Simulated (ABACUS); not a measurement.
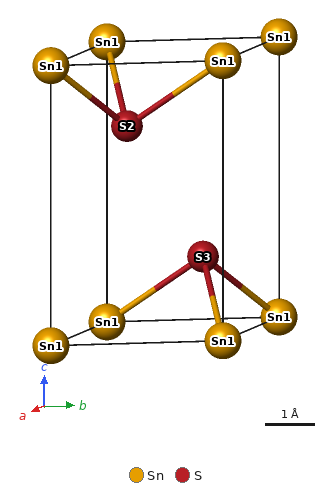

*The structure as given in the input (ball-and-stick view of the cell of the calculation, seen slightly off an axis; atoms are numbered from 1 in the order of the input).*

Near neighbours in the crystal (not all of them lie inside the picture): Sn has 6 S at 2.56 Å; S has 3 Sn at 2.56 Å.

**Electronic-structure run of SnS₂ (part 1 of 2)**

SnS₂ (P-3m1, 3 atoms in the cell), computed with Kohn-Sham DFT of a periodic cell, HLE16, PseudoDojo NC SR 0.4.1 PBE standard, no spin polarisation (ABACUS 3.10.1).

The structure derives from an entry of the Crystallography Open Database.

What the program printed:
```
ABACUS v3.10.1

               Atomic-orbital Based Ab-initio Computation at UStc

 ------------------------------------------------------------------------------------

 READING GENERAL INFORMATION
                           global_out_dir = OUT.SnS2/
                           global_in_card = INPUT
                               pseudo_dir = ./
                              orbital_dir =
                                    DSIZE = 4
                                    GSIZE = 1

 READING UNITCELL INFORMATION
                                    ntype = 2
                  lattice constant (Bohr) = 1.88973
              lattice constant (Angstrom) = 1

 READING ATOM TYPE 1
                               atom label = Sn
                      L=0, number of zeta = 1
                      L=1, number of zeta = 1
                      L=2, number of zeta = 1
             number of atom for this type = 1

 READING ATOM TYPE 2
                               atom label = S
                      L=0, number of zeta = 1
                      L=1, number of zeta = 1
                      L=2, number of zeta = 1
             number of atom for this type = 2

                        TOTAL ATOM NUMBER = 3
DIRECT COORDINATES
    atom                   x                   y                   z     mag                  vx                  vy                  vz
taud_Sn1            0.0000000000        0.0000000000        0.0000000000  0.0000        0.0000000000        0.0000000000        0.0000000000
taud_S1            0.6666666667        0.3333333333        0.7500000000  0.0000        0.0000000000        0.0000000000        0.0000000000
taud_S2            0.3333333333        0.6666666667        0.2500000000  0.0000        0.0000000000        0.0000000000        0.0000000000

                          Volume (Bohr^3) = 454.131
                             Volume (A^3) = 67.2952

 Lattice vectors: (Cartesian coordinate: in unit of a_0)
               +3.639                  +0                  +0
              -1.8195            +3.15147                  +0
                   +0                  +0              +5.868
 Reciprocal vectors: (Cartesian coordinate: in unit of 2 pi/a_0)
            +0.274801           +0.158656                  -0
                   -0           +0.317313                  -0
                   +0                  -0           +0.170416
 The esolver type has been set to : ksdft_pw

                PAO radial cut off (Bohr) = 10

 Read in pseudopotential file is Sn.upf
                     pseudopotential type = NC
          exchange-correlation functional = PBE
                 nonlocal core correction = 1
                        valence electrons = 14
                                     lmax = 2
                           number of zeta = 3
                     number of projectors = 6
                           L of projector = 0
                           L of projector = 0
                           L of projector = 1
                           L of projector = 1
                           L of projector = 2
                           L of projector = 2
 XC functional updated to : GGA_XC_HLE16
          exchange-correlation functional = GGA_XC_HLE16
                PAO radial cut off (Bohr) = 10

 Read in pseudopotential file is S.upf
                     pseudopotential type = NC
          exchange-correlation functional = PBE
                 nonlocal core correction = 1
                        valence electrons = 6
                                     lmax = 2
                           number of zeta = 2
                     number of projectors = 6
                           L of projector = 0
                           L of projector = 0
                           L of projector = 1
                           L of projector = 1
                           L of projector = 2
                           L of projector = 2
 XC functional updated to : GGA_XC_HLE16
          exchange-correlation functional = GGA_XC_HLE16
     initial pseudo atomic orbital number = 17

 SETUP THE ELECTRONS NUMBER
            electron number of element Sn = 14
      total electron number of element Sn = 14
             electron number of element S = 6
       total electron number of element S = 12
            AUTOSET number of electrons:  = 26
                           occupied bands = 13
                                   NBANDS = 23
                                   NLOCAL = 27

%%%%%%%%%%%%%%%%%%%%%%%%%%%%%%%%%%%%%%%%%%%%%%%%%%%%%%%%%%%%%%%%%%%%%%%%%%%%%%%%%%%%%%%%%%%%%%%%%%%%%%%%%%
 Warning: the number of valence electrons in pseudopotential > 4 for Sn: [Kr] 4d10 5s2 5p2
 Pseudopotentials with additional electrons can yield (more) accurate outcomes, but may be less efficient.
 If you're confident that your chosen pseudopotential is appropriate, you can safely ignore this warning.
%%%%%%%%%%%%%%%%%%%%%%%%%%%%%%%%%%%%%%%%%%%%%%%%%%%%%%%%%%%%%%%%%%%%%%%%%%%%%%%%%%%%%%%%%%%%%%%%%%%%%%%%%%

 SETUP THE PLANE WAVE BASIS
 energy cutoff for charge/potential (unit:Ry) = 292
            fft grid for charge/potential = [ 40, 40, 64 ]
                        fft grid division = [ 1, 1, 1 ]
        big fft grid for charge/potential = [ 40, 40, 64 ]
                                     nbxx = 102400
                                     nrxx = 102400

 SETUP PLANE WAVES FOR CHARGE/POTENTIAL
                    number of plane waves = 38263
                         number of sticks = 955

 PARALLEL PW FOR CHARGE/POTENTIAL
     PROC   COLUMNS(POT)             PW
        1            955          38263
 --------------- sum -------------------
        1            955          38263
                            number of |g| = 1804
                                  max |g| = 26.407
                                  min |g| = 0

----------- Double Check Mixing Parameters Begin ------------
mixing_type: broyden
mixing_beta: 0.7
mixing_gg0: 1
mixing_gg0_min: 0.1
mixing_ndim: 8
----------- Double Check Mixing Parameters End ------------

 LATTICE VECTORS: (CARTESIAN COORDINATE: IN UNIT OF A0)
               +3.639                  +0                  +0
              -1.8195            +3.15147                  +0
                   +0                  +0              +5.868
                       right hand lattice = 1
                                   NORM_A = 3.639
                                   NORM_B = 3.639
                                   NORM_C = 5.868
                           ALPHA (DEGREE) = 90
                           BETA  (DEGREE) = 90
                           GAMMA (DEGREE) = 120

 The lattice vectors have been changed (STRU_SIMPLE.cif)

(for optimal symmetric configuration:)
                             BRAVAIS TYPE = 4
                     BRAVAIS LATTICE NAME = 04. Hexagonal cell
                                    ibrav = 4
                                    IBRAV = 4
                                  BRAVAIS = HEXAGONAL CELL
                       LATTICE CONSTANT A = 3.639
                                C/A RATIO = 1.61253
Original cell was already a primitive cell.
                        ROTATION MATRICES = 24
              PURE POINT GROUP OPERATIONS = 12
                   SPACE GROUP OPERATIONS = 12
                                       C2 = 3
                                       C3 = 2
                                       C4 = 0
                                       C6 = 0
                                       S1 = 3
                                       S3 = 0
                                       S4 = 0
                                       S6 = 2
                              POINT GROUP = D_3d
                                       C2 = 3
                                       C3 = 2
                                       C4 = 0
                                       C6 = 0
                                       S1 = 3
                                       S3 = 0
                                       S4 = 0
                                       S6 = 2
               POINT GROUP IN SPACE GROUP = D_3d

 SETUP K-POINTS
                                    nspin = 1
                   Input type of k points = Monkhorst-Pack(Gamma)
                                   nkstot = 144
                       right hand lattice = 1
(for reciprocal lattice: )
                             BRAVAIS TYPE = 4
                     BRAVAIS LATTICE NAME = 04. Hexagonal cell
                                    ibrav = 4
                       right hand lattice = 1
(for k-lattice: )
                             BRAVAIS TYPE = 4
                     BRAVAIS LATTICE NAME = 04. Hexagonal cell
                                    ibrav = 4
                       right hand lattice = 1
                        ROTATION MATRICES = 24
                               nkstot_ibz = 24
K-POINTS REDUCTION ACCORDING TO SYMMETRY
     IBZ    DIRECT_X    DIRECT_Y    DIRECT_Z  WEIGHT  ibz2bz
       1  0.00000000  0.00000000  0.00000000  0.0069       0
       2 -0.16666667  0.16666667  0.00000000  0.0417       1
       3 -0.33333333  0.33333333  0.00000000  0.0417       2
       4  0.50000000  0.50000000  0.00000000  0.0208       3
       5 -0.16666667  0.33333333  0.00000000  0.0417       7
       6  0.50000000  0.33333333  0.00000000  0.0833       8
       7  0.33333333  0.33333333  0.00000000  0.0139      14
       8  0.00000000  0.00000000  0.25000000  0.0139      36
       9 -0.16666667  0.16666667  0.25000000  0.0417      37
      10 -0.33333333  0.33333333  0.25000000  0.0417      38
      11  0.50000000  0.50000000  0.25000000  0.0417      39
      12  0.33333333 -0.33333333  0.25000000  0.0417      40
      13  0.16666667 -0.16666667  0.25000000  0.0417      41
      14 -0.16666667  0.33333333  0.25000000  0.0833      43
      15  0.50000000  0.33333333  0.25000000  0.0833      44
      16  0.33333333  0.50000000  0.25000000  0.0833      45
      17  0.33333333  0.33333333  0.25000000  0.0278      50
      18  0.00000000  0.00000000  0.50000000  0.0069      72
      19 -0.16666667  0.16666667  0.50000000  0.0417      73
      20 -0.33333333  0.33333333  0.50000000  0.0417      74
      21  0.50000000  0.50000000  0.50000000  0.0208      75
      22 -0.16666667  0.33333333  0.50000000  0.0417      79
      23  0.50000000  0.33333333  0.50000000  0.0833      80
      24  0.33333333  0.33333333  0.50000000  0.0139      86

                               nkstot now = 24
[... K-POINTS DIRECT COORDINATES: 24 rows ...]

           k-point number in this process = 6
       minimum distributed K point number = 6
[... stars of the k points ...]

[... K-POINTS CARTESIAN COORDINATES: 6 rows ...]

[... K-POINTS DIRECT COORDINATES: 6 rows ...]

 SETUP PLANE WAVES FOR WAVE FUNCTIONS
     energy cutoff for wavefunc (unit:Ry) = 73
              fft grid for wave functions = [ 40, 40, 64 ]
                    number of plane waves = 6483
                         number of sticks = 295

 PARALLEL PW FOR WAVE FUNCTIONS
     PROC   COLUMNS(POT)             PW
        1            295           6483
 --------------- sum -------------------
        1            295           6483

 SETUP NONLOCAL PSEUDOPOTENTIALS IN PLANE WAVE BASIS
 Sn non-local projectors:
 projector 1 L=0
 projector 2 L=0
 projector 3 L=1
 projector 4 L=1
 projector 5 L=2
 projector 6 L=2
 S non-local projectors:
 projector 1 L=0
 projector 2 L=0
 projector 3 L=1
 projector 4 L=1
 projector 5 L=2
 projector 6 L=2
      TOTAL NUMBER OF NONLOCAL PROJECTORS = 54

 Init Non-Local PseudoPotential table :
 Init Non-Local-Pseudopotential done.

                                     npwx = 4790

 Make real space PAO into reciprocal space.
       max mesh points in Pseudopotential = 1001
     dq(describe PAO in reciprocal space) = 0.01
                                    max q = 1030

 number of pseudo atomic orbitals for Sn is 3
WARNING: norm of atomic wavefunction # 2 of atomic type Sn is 0.999999, renormalized
WARNING: norm of atomic wavefunction # 3 of atomic type Sn is 0.999616, renormalized

 number of pseudo atomic orbitals for S is 2
WARNING: norm of atomic wavefunction # 2 of atomic type S is 0.999996, renormalized

 -------------------------------------------
 SELF-CONSISTENT
 -------------------------------------------
                                 init_chg = atomic

 PW ALGORITHM --------------- ION=   1  ELEC=   1--------------------------------

 Density error is 0.311156466606
                          Error Threshold = 0.01
----------------------------------------------------------
     Energy           Rydberg                 eV
----------------------------------------------------------
 E_KohnSham     -215.6950372182      -2934.6815364898
 E_Harris       -215.1483354152      -2927.2432768619
 E_Fermi        0.3031884264         4.1250901670
----------------------------------------------------------

 PW ALGORITHM --------------- ION=   1  ELEC=   2--------------------------------

 Density error is 0.0207661271499
                          Error Threshold = 0.00119675564079
----------------------------------------------------------
     Energy           Rydberg                 eV
```

The command was `OMP_NUM_THREADS=1 mpirun -np 4 abacus > log`.
